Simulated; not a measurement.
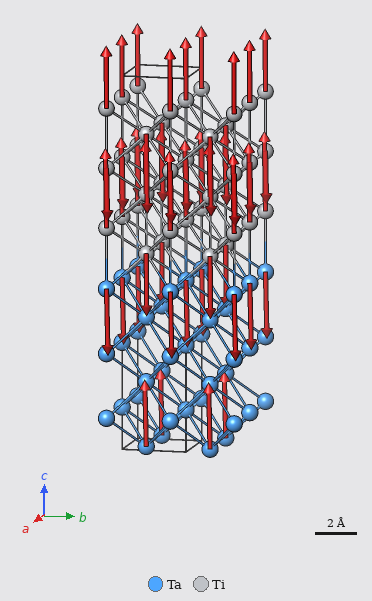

This is a relaxation of an interface cell of composition TaTi. The starting structure is drawn; red arrows show the displacements (the part carried along by the change of the cell is left out), magnified 100 times.

A ball-and-stick model of the cell of the calculation, reduced to other axes, repeated 2 × 2 × 1 with one cell outlined, seen slightly off an axis. Lengths and directions refer to the drawn axes.

Case: coherent stack.

Level of theory: DFT PBEsol, scalar-relativistic, plane waves, PAW.

Input file:
```yaml
crystal:
  lattice:
    - [3.2805195245, 0.0, 0.0]
    - [0.0, 3.2805195245, 0.0]
    - [19.6831171471, -19.6831171471, 18.9354842498]
  atoms:
    - { symbol: Ta, position: [0.3415672945, -0.3415672945, 0.0264054509] }
    - { symbol: Ta, position: [0.3218257107, -0.3218257107, 0.1130290482] }
    - { symbol: Ta, position: [0.3020841269, -0.3020841269, 0.1996526455] }
    - { symbol: Ta, position: [0.2823425432, -0.2823425432, 0.2862762428] }
    - { symbol: Ta, position: [0.2626009594, -0.2626009594, 0.3728998401] }
    - { symbol: Ta, position: [0.2428593756, -0.2428593756, 0.4595234374] }
    - { symbol: Ti, position: [0.2428593756, -0.2428593756, 0.5428567707] }
    - { symbol: Ti, position: [0.2626009594, -0.2626009594, 0.6228998401] }
    - { symbol: Ti, position: [0.2823425432, -0.2823425432, 0.7029429095] }
    - { symbol: Ti, position: [0.3020841269, -0.3020841269, 0.7829859788] }
    - { symbol: Ti, position: [0.3218257107, -0.3218257107, 0.8630290482] }
    - { symbol: Ti, position: [0.3415672945, -0.3415672945, 0.9430721176] }
basis:
  ecutwfc: 420
kpoints:
  mp_grid: { grid: [11, 11, 2] }
hamiltonian:
  xc: pbesol
scf:
  occupations: { method: gaussian, width: 0.1 }
output:
  forces: true
  stress: true
  eigenvalues: true
  populations: true
  write_density: true
  write_potential: true
  elf: true
  volumetric_format: npy
relax:
  adjacent_minimum: "off"
  f_tol: 0.02
  max_steps: 70
  cell: { fix: [a, b, gamma], stress_tol: 0.15 }
```

Launched with:
```bash
dft run input.yaml --threads 2 --pin off --max-ram 6144MiB --backend cpu --events-out ev --progress --plain --runs-dir out
```

Describe the change and its energy.

The largest moves relative to the cell, 0.041 Å, are those of Ti8 and Ti11. Ti8 goes along +c. Largest moves by element: Ti 0.041 Å, Ta 0.034 Å. The drawn cell changes as follows: a = b unchanged at 3.281 Å, c 18.935 → 19.046 Å (+0.6 %); the volume changes by +0.6 %. Some distances before and after: Ta1–Ti11 3.094 → 3.187 Å, Ti10–Ti12 3.031 → 3.108 Å, Ti8–Ti10 3.031 → 2.981 Å, Ti11–Ti12 2.771 → 2.816 Å. The energy falls by 18.7 meV per cell of the calculation in 4 accepted moves (5 points after the start). Largest force component: 0.18 eV/Å at the start, 0.0065 eV/Å at the end. Pressure: 0.80 GPa at the start and 0.12 GPa at the end. At 1 point the geometry stayed and the basis and grid were re-selected for the new cell (energy shift of 0.3 meV per cell of the calculation at most each time).

Run time: a run of the PBEsol cell relaxation behind this (12 atoms in its input) took 2.4 min of wall time on 2 threads of Intel Xeon 6975P-C (Granite Rapids), with a peak memory of 1.3 GiB. The host was shared, and the program was a development build.
